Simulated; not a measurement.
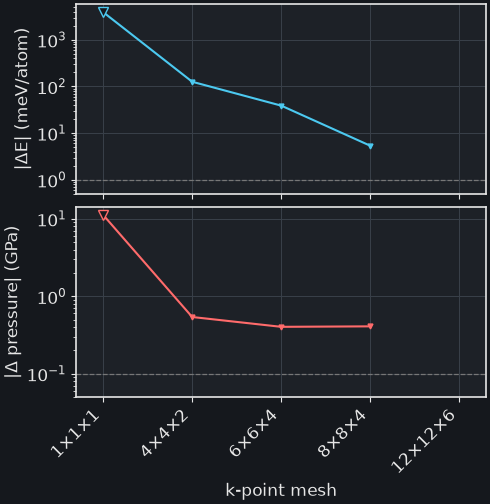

Convergence test: the k-point mesh is varied and all else is held.
Au (P-1, 2 atoms in the cell); the program, DFT PBEsol, scalar-relativistic, plane waves, PAW; cutoff 420 eV, Gaussian smearing of 0.1 eV.
ΔE is the free energy less its value at the densest setting, 12×12×6.
Dashed lines or grey bands mark the tolerance: 1 meV/atom and 0.1 GPa.
On logarithmic panels, open markers lie below the reference value and filled ones above.
The atoms sit off their equilibrium sites.

### What is enough for the free energy to 1 meV/atom?

The free energy at the last setting but one, 8×8×4, is still more than 1 meV/atom from the densest setting's value, so the scan doesn't show it converged. It is off by 3900 meV/atom at 1×1×1, 39 meV/atom at 6×6×4 and 5.4 meV/atom at 8×8×4. The system is metallic at this level, and the Fermi surface makes the k-point sum converge slowly and unevenly.

### How does the pressure behave (tolerance 0.1 GPa)?

The pressure at the last setting but one, 8×8×4, is still more than 0.1 GPa from the densest setting's value, so the scan doesn't show it converged. It is off by 11 GPa at 1×1×1, 0.4 GPa at 6×6×4 and 0.41 GPa at 8×8×4.

Run times: 5 timed runs behind this (PBEsol single point; inputs of 2 atoms) needed 0.37 to 4.3 s of wall time each (median 1.4 s), on 2 threads (processor not recorded). The program was a development build.
